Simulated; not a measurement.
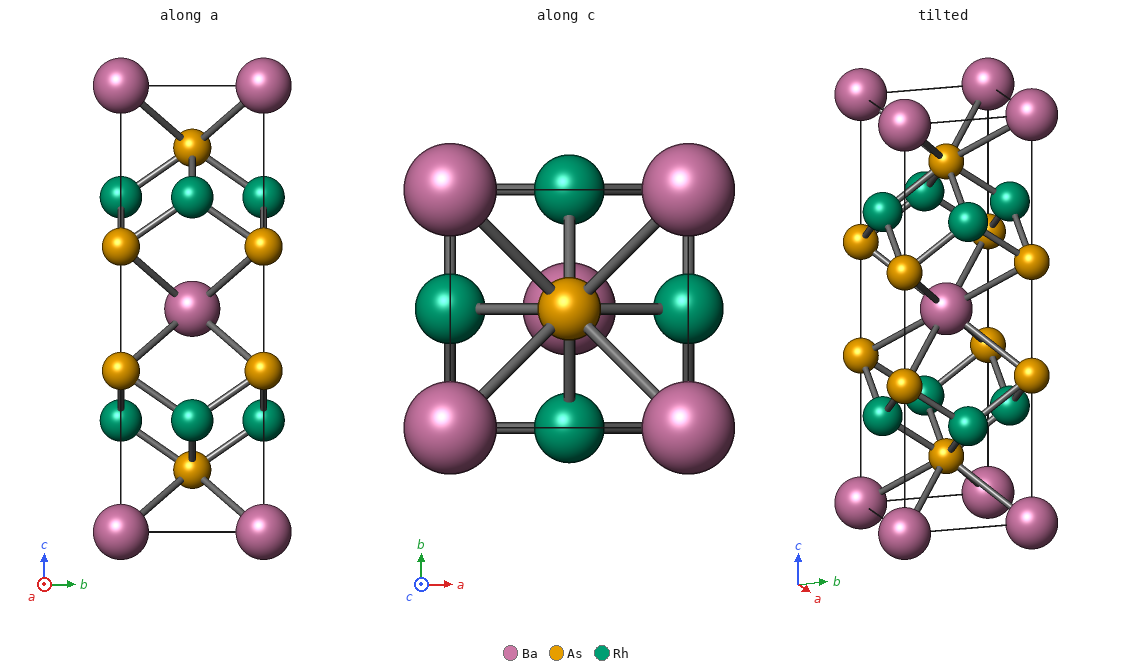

Ball-and-stick model, viewed along the a axis, along the c axis and slightly off an axis. One conventional unit cell is framed, with atoms on its boundary repeated.

The bonds drawn are As–Ba up to 4.15 Å, As–Rh up to 3.04 Å (cut-off distances).

**Formula?**

BaAs$_{2}$Rh$_{2}$. The cell holds 2 Ba, 4 As, 4 Rh, counting shared atoms by their share.

**What space-group symmetry does the structure have?**

I4/mmm (No. 139), with Ba on 2a, As on 4e and Rh on 4d.

**What is the topology of the bonding, in broad terms?**

With all bonds counted the structure is a three-dimensional framework. Leaving out the bonds to Ba, what remains is AsRh layers parallel to (001).

Provenance: a structure listed in the Materials Project. It was relaxed at fixed volume with the program, DFT r2SCAN, scalar-relativistic, plane waves, PAW.

At this level of theory the run's own cell isn't at rest (compressed, at 10 GPa), so its distances can differ from those at equilibrium, the more so the softer the solid.

The r2SCAN fixed-volume relaxation behind this (5 atoms in its input) took 4.3 min of wall time on 2 threads of Arm Neoverse V1, with a peak memory of 1.2 GiB. The host was shared, so the time is rough. The program was a development build.
